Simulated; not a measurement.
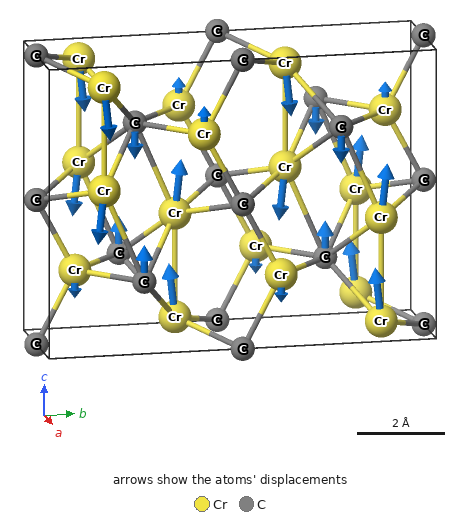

One vibrational mode of crystalline Cr$_{3}$C$_{2}$ at the zone centre. The blue arrows give the relative displacements of the atoms. A ball-and-stick model of the conventional cell (2 times the calculation's cell), seen slightly off an axis. Lengths and directions refer to the drawn axes.

These are results of an electronic-structure code, DFT PBE, scalar-relativistic, plane waves, PAW, not measurements. Set-up: plane-wave cutoff 420 eV; k-point mesh 14 × 14 × 6; occupations fermi dirac; smearing width 0.15 eV; no spin polarisation.

The frequencies depend somewhat on the k-mesh and the smearing.

**What mode is this, and where does it lie in the spectrum?**

This is the B₃g mode at 156 cm⁻¹, optical level 2 of 26, counted from below (close levels taken together), Raman-active by symmetry. The C (4b) atoms stay at rest; atoms of one kind move against one another, with no net shift of any sublattice; the kinetic energy is shared as Cr 96 %, C 4 %.

Cost: the PBE phonon run behind this took 17 min of wall time on 4 threads of Intel Xeon Platinum 8259CL (Skylake/Cascade Lake), with a peak memory of 5.6 GiB. The host was shared, and the program was a development build.
